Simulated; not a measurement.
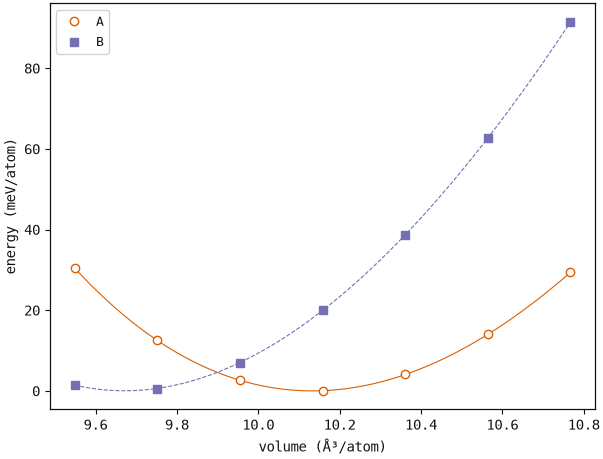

The figure compares two calculations of the energy against volume, each curve from its own zero. The first is for TiC, space group Fm-3m (No. 225).

The cell holds 2 atoms.

Computed with an electronic-structure code: plane-wave DFT, no spin polarisation; energies at scaled volumes of the given cell, shape and fractions fixed, counted from the fit's minimum, third-order Birch-Murnaghan fit. Level: r2SCAN.

```csv
setting,value
k mesh,11×11×11
occupations,Fermi–Dirac
smearing width,0.05 eV
potentials,built-in PAW
wave cutoff,500 eV
density cutoff,2000 eV
```

In the second, the level changes from r2SCAN to LDA. The second calculation uses wave cutoff 420.0 eV.

Which of A and B is the second calculation, and what did the change do?

B. The equilibrium volume falls from 10.13 to 9.67 Å³/atom (−4.5 %) and the bulk modulus rises from 262 to 283 GPa (+8.0 %).

V0 and the bulk modulus come from third-order Birch–Murnaghan fits.

Run times: 16 timed runs behind this (inputs of 2 atoms) took 1 to 17 s of wall time each (median 2.2 s), on 2 threads of Arm Neoverse N1. The hosts were shared, so the times are rough. The program was a development build.
